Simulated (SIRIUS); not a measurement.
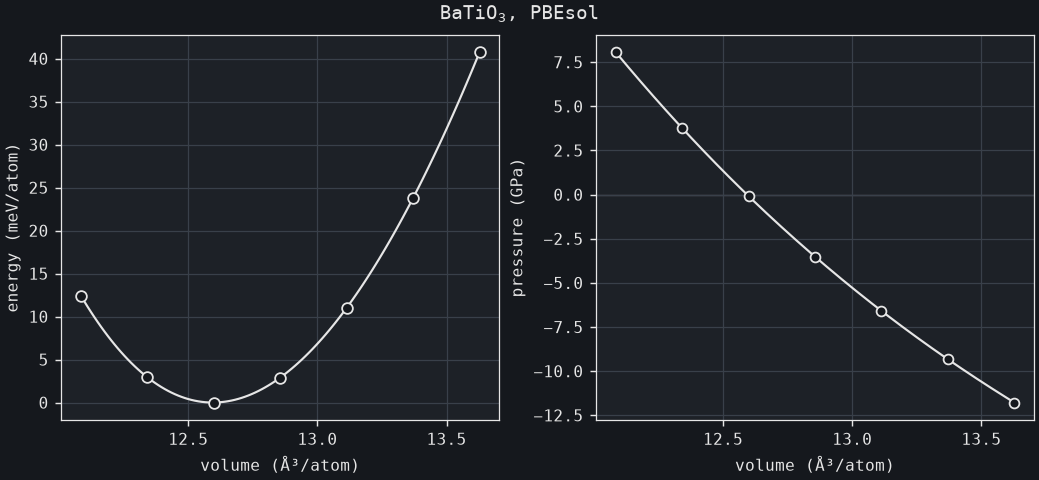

The picture above shows the energy and pressure against volume for BaTiO₃, space group P4mm (No. 99).

Cell as given: a = 4.000 Å, b = 4.000 Å, c = 4.018 Å, α = 90.00°, β = 90.00°, γ = 90.00°; 5 atoms.

Calculation (SIRIUS 7.12.0): plane-wave DFT, no spin polarisation; energies at scaled volumes of the given cell, shape and fractions fixed, counted from the fit's minimum, third-order Birch-Murnaghan fit. Level: PBEsol.

```csv
setting,value
k mesh,7×7×7
occupations,Fermi–Dirac
smearing width,0.05 eV
potentials,dojo sr pbesol 0.4.1 standard
wave cutoff,1152 eV
density cutoff,4606 eV
```

Question: What equilibrium volume and bulk modulus follow from the curve?

Answer: A third-order Birch–Murnaghan fit gives V0 = 12.60 Å³/atom, B0 = 178 GPa and B′ = 4.5.

Question: What does the pressure do across the range?

Answer: It falls from 8.06 GPa at volume 12.08 Å³/atom to −11.78 GPa at 13.63 Å³/atom, and changes sign near 12.59 Å³/atom.

Caveats: this release of the barium file is off; the atomic fractions, and in a volume scan the shape, are frozen while scaling, which makes layered, chain and framework solids too stiff.

Timing: the PBEsol equation of state behind this (5 atoms in its input) took 7.6 min (wall time) on 4 threads of Intel Xeon Platinum 8259CL (Skylake/Cascade Lake). The host was shared with other jobs.
